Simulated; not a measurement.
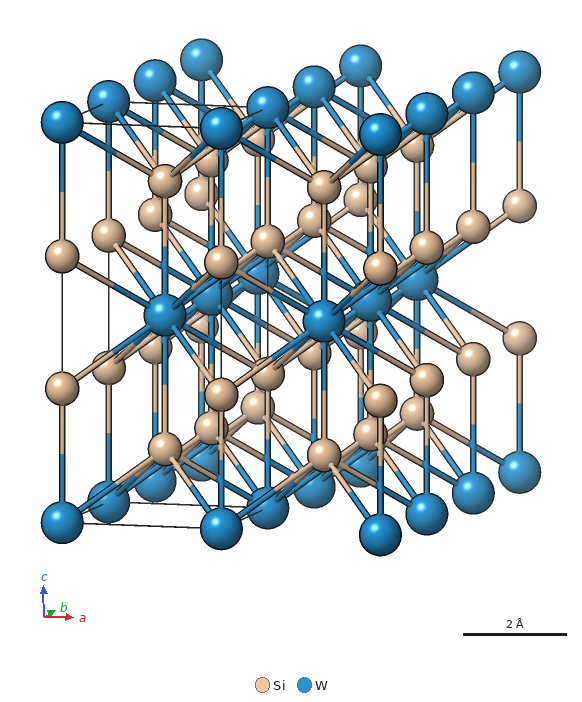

**Figure 1.** The structure (ball-and-stick view of the cell 2 times as large as that of the calculation, set on its symmetry axes, repeated 2 × 3 × 1, seen slightly off an axis).

**Single-point calculation of WSi$_{2}$**

System: WSi$_{2}$ (3 atoms in the cell).
Method: DFT, PBE, plane waves, PAW, spin-polarised.

The structure derives from an entry of the Crystallography Open Database. Some settings of this run were made unusual or wrong on purpose.

### Input file
```yaml
crystal:
  lattice:
    - [3.2289953256, 0.0, 0.0]
    - [-1.6144976628, 4.2518642008, 0.0]
    - [0.0, 1.2260987558, 2.9871546083]
  atoms:
    - { symbol: Si, position: [0.6654255994, 0.3308511988, 0.3345744006] }
    - { symbol: Si, position: [0.3345744006, 0.6691488012, 0.6654255994] }
    - { symbol: W, position: [0.0, 0.0, 0.0] }
basis:
  ecutwfc: 420
kpoints:
  mp_grid: { grid: [11, 8, 12] }
hamiltonian:
  xc: pbe
scf:
  occupations: { method: gaussian, width: 0.1 }
  max_iter: 50
output:
  forces: true
  eigenvalues: true
  stress: true
magnetization:
  spin_polarized: true
  initial_magnetization: 15
```

Run as:
```bash
dft run input.yaml --threads 2 --pin off --max-ram 5632MiB --backend cpu --events-out ev --progress --plain --runs-dir out
```

### The program's output
```
Warning: crystal.symmetry: narrowed to the stabiliser of the k-point mesh — unitary ops 16 → 2; excluded 14 operations that carry a point of the 11×8×12 mesh (shift [0, 0, 0]) off the mesh (the run samples exactly the mesh kpoints.mp_grid names, as under crystal.symmetry.detect: false, and its converged state has the mesh's symmetry, not the crystal's; ε∞, the Born charges and the force constants of a linear response (`dielectric:` by the response, `phonons.method: dfpt`) are averaged over those of the crystal's operations that the state keeps within a tolerance, where `mesh_tensors`, `unaveraged_element` or `gamma_mean_max_change_ev_ang2` stands beside them; a row that `dielectric.field_direction` solves alone is averaged likewise, with nothing beside; a Γ-centred mesh of equal divisions is mapped onto itself by every operation and keeps the whole group, as does a half-shifted one under kpoints.further_shifts: images)
Warning: where an SCF of this run starts from atoms to list the orders of its open shells, Si (sites 0, 1, from 0) starts with 2.00 μB on its 3p shell, in the place of the 5.00 μB that the deck gives it: its open shells can hold no more by Hund's first rule. To start from spheres of the given moment, type scf.initial_density.shell_occupations: []
Warning: where an SCF of this run starts from atoms to list the orders of its open shells, W (site 2, from 0) starts with 4.00 μB on its 5d shell, in the place of the 5.00 μB that the deck gives it: its open shells can hold no more by Hund's first rule. To start from spheres of the given moment, type scf.initial_density.shell_occupations: []
Engine: dft, x86_64-unknown-linux-gnu
Pseudopotentials: kind: paw
Pseudopotential: Si, paw, valence charge 4, recommended cutoff 420 eV (normal), Si.paw
Pseudopotential: W, paw, valence charge 14, recommended cutoff 420 eV (normal), W.paw
Functional definition: PBE
  parameter kappa = 0.804
  parameter beta = 0.06672455060314922
  exchange = pbe_x(kappa = kappa, mu = beta*pi^2/3)
  correlation = pbe_c(beta = beta)
Crystal: 3 atoms, lattice volume = 41.011 Å³
Basis set: ecut = 420 eV, 793 PW (Γ), exchange–correlation on 48×64×48 points (8 copies of the dense FFT grid, shifted against one another)
Bands: 23, of which v1, the nominal top of the filled ones, is band 11 counted from 1 (10 counted from 0)
Symmetry: 2 space group operations
k-points: 530 of 1056
Non-local potential: Si, projectors of the file, l = 0: 2, l = 1: 2, l = 2: 2
Non-local potential: W, projectors of the file, l = 0: 3, l = 1: 2, l = 2: 2, l = 3: 1
PAW form: soft (Blöchl's): semilocal exchange-correlation on the pseudo side does not see the compensation charge
PAW one-centre angular grid: Si, 110 points (default); XC on 64 Gauss nodes
PAW one-centre angular grid: W, 590 points (default); XC on 64 Gauss nodes
Initial density: superposition of atomic densities (chi_scale 0.1, normalization cell)
Starting moments: Σ|m| = 15 μB on 3 of 3 sites
Initial wavefunctions: pseudopotential atomic-orbital guess
Functional: x = pbe(κ = 0.804, μ = 0.2195149727645171), c = pbe(β = 0.06672455060314922)
iter 1 solved again at ethr=4.41e-4 eV; its pass at ethr=3.10e-3 eV (dr2=9.69e-2 eV) is discarded
SCF iter   1: F=—  HF=-11575.300781 eV  |F-HF|=—  |Δ(HF+E_count)|=         —  Δρ=9.57e-2 (↑9.31e-2 ↓9.57e-2)  dr2=9.80e-2  dr2_m=3.31e0  M=15.000 μB ∫|m|=15.000 μB  β_m=0.30  ethr=4.41e-4  ⟨swp⟩=1.0  Hψ=155624  notcnv=0
Mixer restart at iter 1: flushing history
preconditioner: auto → Kerker (q_TF=auto, 2.459 Å⁻¹)  [metal: Δε(μ)=0.002 eV  Ē_g=n/a eV  σ=0.100 eV  W_gap=0.01  n_scr=10 (ndim 8)  ℏωp=21.9 eV  f_vac=0.000  D(μ)=8.11/eV (n_scr^D=154)]
spin=Collinear: Kerker preconditioning applied to the charge; magnetization (m = ρ↑ − ρ↓) channel mixes plain (no charge-response kernel on spin).
SCF iter   2: F=—  HF=-11654.002425 eV  |F-HF|=—  |Δ(HF+E_count)|=         —  Δρ=1.40e-1 (↑1.40e-1 ↓1.36e-1)  dr2=4.70e-1  dr2_m=7.03e0  M=0.509 μB ∫|m|=0.582 μB  β_m=0.30  ethr=4.41e-4  ⟨swp⟩=2.0  Hψ=36732  notcnv=0
Mixer restart at iter 2: flushing history
SCF iter   3: F=—  HF=-11655.460321 eV  |F-HF|=—  |Δ(HF+E_count)|=    1.46e0  Δρ=1.01e-1 (↑1.01e-1 ↓9.76e-2)  dr2=3.12e-1  dr2_m=3.62e0  M=0.294 μB ∫|m|=0.367 μB  β_m=0.65  ethr=4.41e-4  ⟨swp⟩=2.5  Hψ=46363  notcnv=0
SCF iter   4: F=—  HF=-11657.452693 eV  |F-HF|=—  |Δ(HF+E_count)|=    1.99e0  Δρ=6.14e-3 (↑4.48e-3 ↓6.14e-3)  dr2=9.30e-3  dr2_m=8.33e-3  M=-0.003 μB ∫|m|=0.018 μB  β_m=0.76  ethr=4.41e-4  ⟨swp⟩=2.3  Hψ=49120  notcnv=0  defer=2
SCF iter   5: F=—  HF=-11657.459919 eV  |F-HF|=—  |Δ(HF+E_count)|=   7.23e-3  Δρ=1.77e-3 (↑1.55e-3 ↓1.77e-3)  dr2=3.91e-3  dr2_m=2.14e-4  M=0.002 μB ∫|m|=0.008 μB  β_m=0.88  ethr=4.23e-5  ⟨swp⟩=1.4  Hψ=28033  notcnv=0  defer=5
SCF iter   6: F=—  HF=-11657.460685 eV  |F-HF|=—  |Δ(HF+E_count)|=   7.66e-4  Δρ=2.62e-4 (↑1.94e-4 ↓2.62e-4)  dr2=8.32e-5  dr2_m=3.10e-6  M=-0.000 μB ∫|m|=0.000 μB  β_m=0.93  ethr=1.78e-5  ⟨swp⟩=2.7  Hψ=34437  notcnv=0  defer=6
SCF iter   7: F=—  HF=-11657.461026 eV  |F-HF|=—  |Δ(HF+E_count)|=   3.41e-4  Δρ=1.40e-4 (↑1.40e-4 ↓1.38e-4)  dr2=5.69e-5  dr2_m=9.46e-9  M=0.000 μB ∫|m|=0.000 μB  β_m=0.97  ethr=3.78e-7  ⟨swp⟩=2.7  Hψ=36756  notcnv=0  defer=7
SCF iter   8: F=—  HF=-11657.461060 eV  |F-HF|=—  |Δ(HF+E_count)|=   3.37e-5  Δρ=8.48e-5 (↑8.48e-5 ↓7.85e-5)  dr2=2.19e-5  dr2_m=8.76e-8  M=0.000 μB ∫|m|=0.000 μB  β_m=0.98  ethr=2.59e-7  ⟨swp⟩=1.2  Hψ=25463  notcnv=0  defer=6
SCF iter   9: F=—  HF=-11657.461059 eV  |F-HF|=—  |Δ(HF+E_count)|=   9.32e-7  Δρ=1.44e-5 (↑1.44e-5 ↓1.13e-5)  dr2=3.98e-7  dr2_m=1.25e-8  M=0.000 μB ∫|m|=0.000 μB  β_m=0.96  ethr=9.96e-8  ⟨swp⟩=2.3  Hψ=28853  notcnv=0  defer=6
SCF iter  10: F=—  HF=-11657.461059 eV  |F-HF|=—  |Δ(HF+E_count)|=   5.41e-8  Δρ=2.89e-6 (↑2.89e-6 ↓2.48e-6)  dr2=7.89e-9  dr2_m=1.21e-9  M=-0.000 μB ∫|m|=0.000 μB  β_m=0.98  ethr=1.81e-9  ⟨swp⟩=2.3  Hψ=30866  notcnv=0  defer=6
SCF iter  11: F=—  HF=-11657.461059 eV  |F-HF|=—  |Δ(HF+E_count)|=   2.08e-9  Δρ=4.85e-7 (↑2.64e-7 ↓4.85e-7)  dr2=3.49e-10  dr2_m=1.71e-11  M=-0.000 μB ∫|m|=0.000 μB  β_m=0.99  ethr=3.59e-11  ⟨swp⟩=2.1  Hψ=34256  notcnv=0  defer=6
SCF iter  12: F=-11657.461059 eV  HF=-11657.461059 eV  |F-HF|=1.82e-12  |Δ(HF+E_count)|=    0.00e0  Δρ=5.15e-8 (↑4.03e-8 ↓5.15e-8)  dr2=2.30e-12  dr2_m=3.91e-13  M=-0.000 μB ∫|m|=0.000 μB  ethr=1.58e-12  ⟨swp⟩=2.6  Hψ=73269  notcnv=0
SCF 1 converged in 12 iterations: F = -11657.461059 eV  dr2 = 2.30e-12
  greatest PAW one-centre occupation: 1.000 electrons in one spin orbital (limit 2), on the W atom at site 2 (counted from 0), in its partial waves of l = 0
```

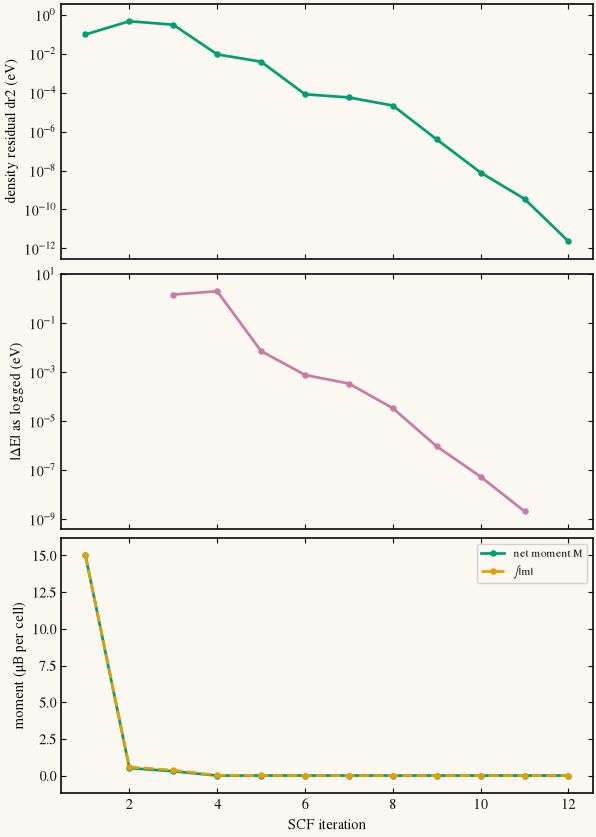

**Figure 2.** Convergence of the self-consistent field: density residual dr2, size of the energy change and magnetic moment against the SCF iteration. The residual comes down, with one marked jump up, by a factor of about 5, at step 2. The net moment goes from 15.0 to 0.0 μB per cell, and ∫|m| falls to zero.

```
WARN: the starting moments were not kept: the SCF closed with an absolute magnetisation of 8.0e-7 μB, where they sum to 15 μB in size (3 sites). That is at most 0.1 of that sum. Measured as dr2_m measures the in/out step, that magnetisation stands 6.4e-14 eV from none, at or under the dr2_threshold of 1.0e-7 eV: it is no larger than a step whose dr2_m would equal this threshold. The system may hold no moment; this SCF shows only that its start led to no more than that. To try another start: raise the starting moments (crystal.atoms[].spin, magnetization.per_species, magnetization.initial_magnetization, or on a non-collinear deck that types none of these the spinor_matrix: blocks that start its atoms; where the total moment is fixed, keep their sum and leave initial_magnetization as it is; typed ones take the place of any that the run laid by itself, positive ones on a crystal's lanthanoids without a Hubbard term where scf.initial_density.shell_occupations: [] is typed) or, if the notice of its spin-set hold's release reads "site moments contracting" or "site moments show no strong build", lengthen the hold (scf.mixing.spin_hold: { on: { confirm: 4 } }). Each may lead to a state that holds a moment. A second SCF, from the converged charge density, with the starting moments and any scf.initial_density.shell_occupations laid on it anew, would have followed, and was not run: the deck does not ask for one (magnetization.retry_lost_moments is false, the default). To let it run, set magnetization.retry_lost_moments: true and run the deck again, where that key's refused combinations let it; where memory then withholds it, that run's warning says so.
SCF converged after 12 iterations
Magnetization: -0.0000 μB (11.0000 up, 11.0000 down)
Absolute magnetization: 0.0000 μB (∫|ρ↑−ρ↓|, with the PAW one-centre terms)
Spin contamination: 0.0000 ħ² per cell (⟨S²⟩ above its minimum at these occupations)
Per-site moments (μB) at R_I (Å): [(1.1647760746842249e-7, 1.0736341854357376), (1.1647760750003757e-7, 1.0736341854357376), (-2.386965482172104e-7, 1.0840812116567617)]
Free energy (F): -11657.461059 eV
Harris-Foulkes:  -11657.461059 eV  (|F-HF|=1.82e-12)
Internal energy: -11657.459459 eV  (E = F + TS)
E sigma→0 (E₀):  -11657.460259 eV
Entropy (-TS):   -0.001600 eV (-0.533 meV/atom)
Fermi energy:    16.495168 eV
--- Per-component energies (eV) ---
  E_band       = -85.609753
  E_kinetic    = 540.148724
  E_local      = -955.896031  (includes V_loc(G=0)·N_el)
  E_nonlocal   = 50.495771
  E_hartree    = 374.105328
  E_xc         = -381.519138
  E_vxc        = -338.055927  (∫ρ·V_xc dr)
  E_paw        = -9588.250473  (= ΣΔE_a)
  E_vpaw       = -130.512902  (= ΣTr[D̂ρ^β])
  E_aug_tail   = -0.000070  (compensation charges beyond the density's cutoff)
  E_ewald      = -1696.543571
  E_smearing   = -0.001600  (= −TS)
  E_closure    = 0.000000  (closes the sum)
  Σ components = -11657.461059   (vs F -11657.461059, Δ=0.00e0)
--- Forces (eV/Å), atoms counted from 1 ---
  atom   1  Si    -0.00119604     0.01688242    -0.00565689
  atom   2  Si     0.00119604    -0.01688242     0.00565689
  atom   3  W      0.00000000     0.00000000     0.00000000
  max |Σ_I F_I| component: 0.00e0 eV/Å
--- Stress (GPa, compression-positive) ---
       -0.041588      -0.007425      -0.011091
       -0.007425       0.120998      -0.045991
       -0.011091      -0.045991       0.005214
  P = ⅓ Tr σ = 0.0282 GPa (0.282 kbar)
--- Band table (eV; the first three rows and the last of 1060) ---
  k-point 0 ↑: bands = ["-57.3339", "-21.6215", "-21.6055", "-21.6049", "2.5210", "9.7193", "12.7240", "13.2241", "13.6713", "13.6717", "17.0786", "19.1382", "19.4609", "19.5171", "19.5174", "21.0252", "22.0782", "22.0785", "24.9673", "30.0684", "30.6571", "30.9173", "30.9174"]
  k-point 1 ↑: bands = ["-57.3334", "-21.6205", "-21.6195", "-21.6036", "2.6518", "9.7245", "12.3532", "13.2215", "13.7597", "13.8164", "16.5841", "18.7739", "19.0815", "19.8361", "20.0826", "21.1738", "22.0964", "22.5510", "25.5785", "28.4440", "29.6075", "30.7564", "31.5939"]
  k-point 2 ↑: bands = ["-57.3321", "-21.6576", "-21.6176", "-21.6002", "3.0380", "9.6857", "11.6697", "13.1071", "13.9967", "14.0080", "15.7534", "18.0072", "18.6649", "20.6315", "20.8305", "21.4012", "22.4153", "23.6251", "26.6813", "26.7205", "28.2194", "29.9100", "30.6954"]
  k-point 529 ↓: bands = ["-57.3265", "-21.8040", "-21.6041", "-21.6003", "5.8131", "7.5411", "10.7383", "11.8368", "13.7250", "13.9610", "15.3950", "18.8884", "19.0920", "20.1176", "20.5098", "21.6735", "23.4482", "24.6271", "25.4846", "25.8398", "28.3749", "30.1238", "30.3817"]
```

### Outcome

- outcome: converged
- space group (tolerance 0.01 Å): I4/mmm (139)
- electrons treated: 22
- free energy: −11657.4611 eV
- Fermi energy: 16.495 eV
- gap on the k-point mesh: none (metallic)
- net moment of the cell: 0.00 μB
- integrated absolute moment: 0.00 μB
- pressure: 0.03 GPa
- largest force (length of the vector): 0.018 eV/Å
- hardware: 2 threads of Intel Xeon (Granite Rapids), 128 GiB of memory available, shared host
- wall time: 17 s (CPU time 33 s)
- peak memory: 0.96 GiB

The input was spoiled on purpose: a spin that needn't suit the system (`magnetization`). It hardly changed the energy here: the run converged to that of the sound run within 1 meV per atom. Warnings of the run: starting moments were lost or changed; the k-point mesh lowers the symmetry that the run can use.
